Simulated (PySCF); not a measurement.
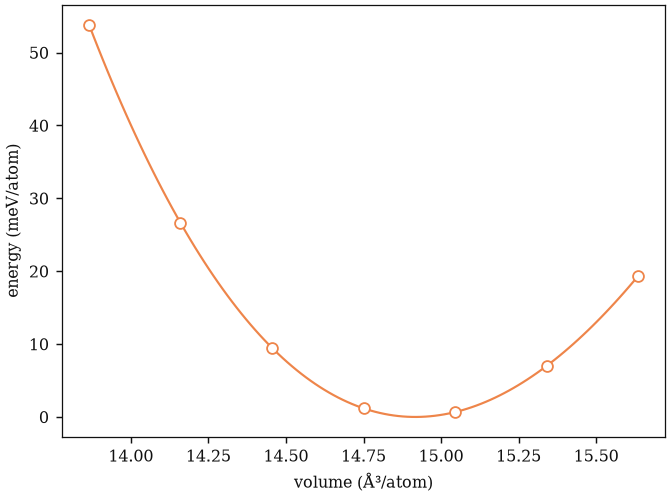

Plotted: energy against volume.

Computed with PySCF 2.14.0: periodic DFT in Gaussian orbitals, no spin polarisation; energies at scaled volumes of the given cell, shape and fractions fixed, counted from the fit's minimum, third-order Birch-Murnaghan fit. Level: PBEsol.

Question: For which of these solids was it computed?
A. Ir, Fm-3m (No. 225)
B. Al, Fm-3m (No. 225)
C. Pd, Fm-3m (No. 225)

Answer: C, Pd: energy from 0.66 meV/atom to 53.84 meV/atom, V0 14.92 Å³/atom, B0 198 GPa. The others give: Ir, energy from 2 meV/atom to 126 meV/atom, V0 13.65 Å³/atom, B0 417 GPa; Al, energy from 0.38 meV/atom to 18.33 meV/atom, V0 16.44 Å³/atom, B0 81.2 GPa.

For Al, limits of the calculation: coarse k mesh.

For Ir, limits of the calculation: coarse k mesh.

For Pd, limits of the calculation: coarse k mesh.

Run times: 3 timed runs behind this took 1.7 to 3.7 min of wall time each, on 4 threads of various AMD EPYC, Arm Neoverse and Intel Xeon processors. The hosts were shared, so the times are rough.
